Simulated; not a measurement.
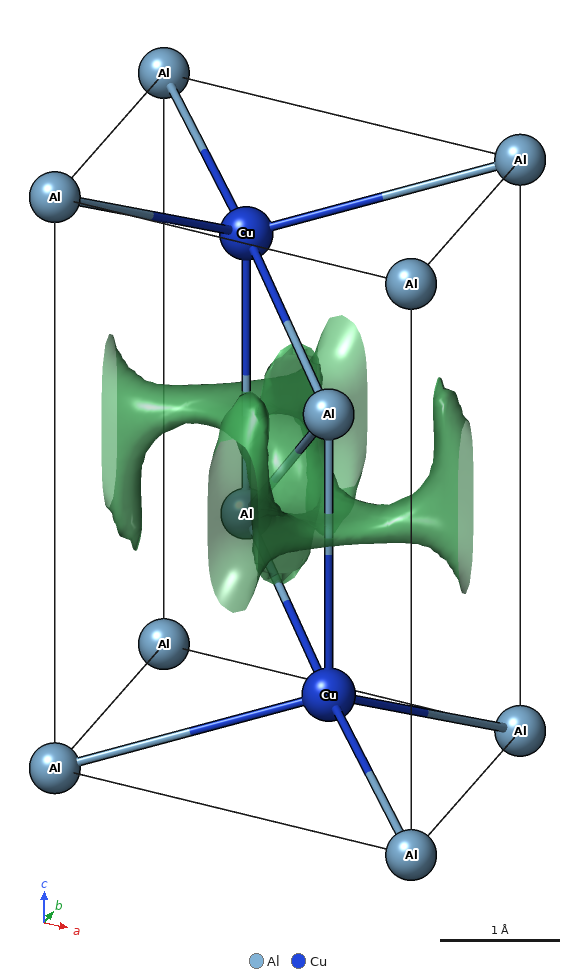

*Al3Cu2. Isosurface of the ELF at 0.65 (green), seen slightly off an axis. Only the valence region is drawn (cores and ρ < 0.01 e/Å³ removed). Sticks mark near contacts.*

Space group P-3m1; a cell that goes back to a database of computed crystals (as listed there, or changed since), not necessarily the ambient phase; computed without spin polarisation.

Level of theory: DFT PBEsol, scalar-relativistic, plane waves, PAW.

In a PAW calculation such maps are meaningful between the atoms, not at the nuclei.

```yaml
crystal:
  lattice:
    - [4.09859, 0.00000, 0.00000]
    - [-2.04929, 3.54948, 0.00000]
    - [0.00000, 0.00000, 4.98210]
  atoms:
    - { symbol: Al, position: [0.00000, 0.00000, 0.00000] }
    - { symbol: Al, position: [0.33333, 0.66667, 0.35151] }
    - { symbol: Al, position: [0.66667, 0.33333, 0.64849] }
    - { symbol: Cu, position: [0.33333, 0.66667, 0.84229] }
    - { symbol: Cu, position: [0.66667, 0.33333, 0.15771] }
```

**What do the ELF domains correspond to?**

At this value the surface marks out sheets that run through the cell in two directions, counted in one cell of 5 atoms. Any copies at cell faces, edges or corners count once.

Values along some short contacts:
Al–Cu (2.45 Å): the ELF peaks at about 0.70 between the atoms. Al–Al (2.79 Å): the ELF peaks at about 0.70 between the atoms.

**Does the calculation make it a metal, or give it a gap?**

It is gapless in this calculation (a metal or semimetal).

The PBEsol single point behind this (5 atoms in its input) took 3.2 s on 2 threads of AMD EPYC 9R45 (Zen 5), with a peak memory of 0.56 GiB. The command was `dft run input.yaml --threads 2 --pin off --max-ram 5120MiB --backend cpu --events-out ev --progress --plain --runs-dir out`. The host was shared, and the program was a development build.
